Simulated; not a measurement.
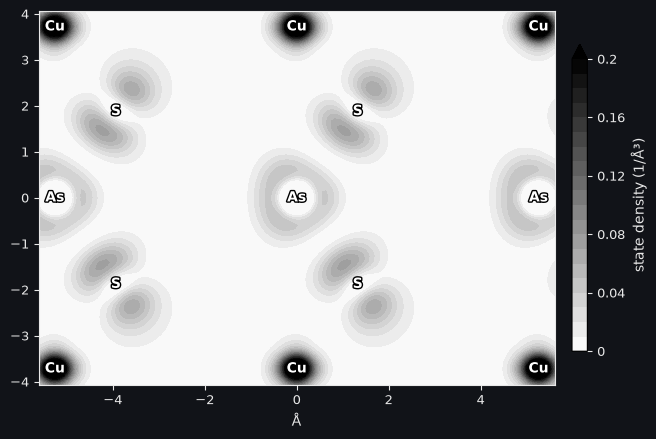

*Cu$_{3}$AsS$_{4}$. Density of the Kohn–Sham states from 0.0 to +1.2 eV about the Fermi level (the empty states just over the Fermi level), scaled to one electron a cell: a map on the (11̄0) plane of the conventional cell.*

Space group P-43m. The cell comes from a database of computed structures, not from a measurement.

Level of theory: DFT r2SCAN, scalar-relativistic, plane waves, PAW.

Core electrons are frozen (PAW), so the fields are smoothed inside the atomic spheres.

Which atoms and orbitals make up these states?

Answer. Löwdin projections on the PAW files' atomic orbitals give S 3p (60 %), Cu 3d (20 %) and As 4s (15 %).
In space (atomic cells sized by Bader volumes) the density divides as S about 60 %, Cu about 25 % and As about 15 %.
It nearly vanishes midway along the shortest Cu–S contact.

Time and hardware: of two timed runs behind this (inputs of 8 atoms), the shorter took 27 s of wall time and the longer 1.7 min, on 2 threads of Arm Neoverse N1. The hosts were shared with other jobs. The program was a development build.
